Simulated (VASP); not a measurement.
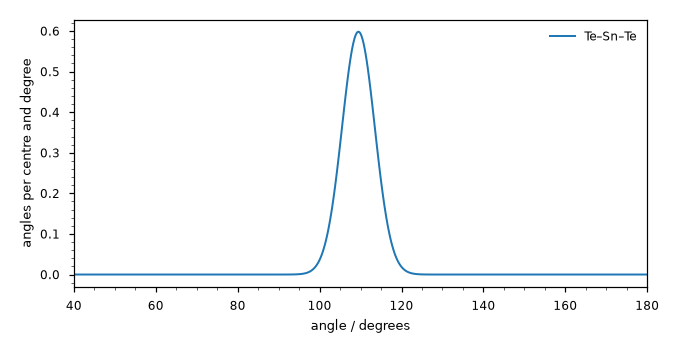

Bond-angle distributions computed from the structure of SnTe; each angle is a Gaussian of σ = 4.0°. Bonds counted: Sn–Te up to 3.38 Å. Basis of the simulation: a cell listed in the Materials Project, as set up for an electronic-structure calculation.

Where do the angles cluster?

Answer. Te–Sn–Te: 109° (6 per centre)

What coordination geometry do the angles point to, counting the bonds named above alone?

Answer. Sn has 4 Te neighbours in a tetrahedral arrangement.

The structure has space group F-43m (No. 216); other forms of this composition would give other results.

Run time: the PBEsol single point behind this (2 atoms in its input) took 34 s of wall time on one MPI rank of Intel Xeon Platinum 8259CL (Skylake/Cascade Lake). The host was shared, so the time is rough.
